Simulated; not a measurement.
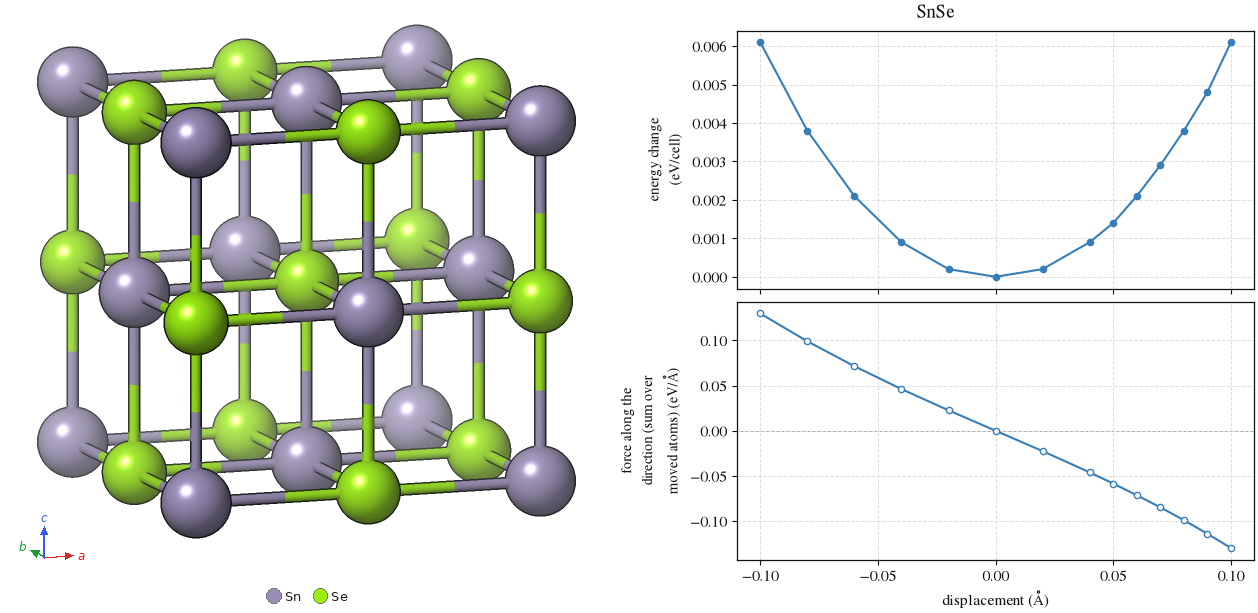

The figure shows the energy change and force along the direction (sum over moved atoms) against displacement for SnSe, space group Fm-3m (No. 225). The cell is drawn beside the plot.

Structure:
```yaml
crystal:
  lattice:
    - [5.94551, 0.00000, 0.00000]
    - [0.00000, -5.94551, 0.00000]
    - [0.00000, 0.00000, -5.94551]
  atoms:
    - { symbol: Sn, position: [0.00000, 0.00000, 0.00000] }
    - { symbol: Sn, position: [0.50000, 0.50000, 0.00000] }
    - { symbol: Sn, position: [0.50000, 0.00000, 0.50000] }
    - { symbol: Sn, position: [0.00000, 0.50000, 0.50000] }
    - { symbol: Se, position: [0.50000, 0.00000, 0.00000] }
    - { symbol: Se, position: [0.00000, 0.50000, 0.00000] }
    - { symbol: Se, position: [0.00000, 0.00000, 0.50000] }
    - { symbol: Se, position: [0.50000, 0.50000, 0.50000] }
```

Calculation: one atom of a crystal moved along a line, all else fixed, by plane-wave density functional theory with PAW datasets, free energies less that of the undisturbed cell; scalar-relativistic. Level: PBEsol, no spin polarisation.

```csv
setting,value
wave cutoff,420 eV
k mesh,6×6×6
occupations,Gaussian
smearing width,0.05 eV
k shift,"(0, 0, 0) (mesh steps)"
start,relaxed
moved atom,5
direction,"(0, 0, 1) (Cartesian unit vector)"
```

The points at displacement −0.08, −0.04, 0.02, 0.06 and 0.1 follow from computed ones by symmetry.

### Where does the curve of the energy change have its lowest point?

The lowest computed point is at displacement 0.00 Å (0.0000 eV/cell).

### How does the force along the direction (sum over moved atoms) vary with displacement?

It falls from 0.1298 eV/Å at displacement −0.10 Å to −0.1298 eV/Å at 0.10 Å, and changes sign near 0.00 Å.

### What does the calculation give for the harmonic force constant k (E = k x²/2 near the start)?

1.12 eV/Å².

Timing: 9 of the runs behind this (PBEsol single point; inputs of 8 atoms) took 23 to 68 s of wall time each (median 67 s), on one thread (processor not recorded). The program was a development build.
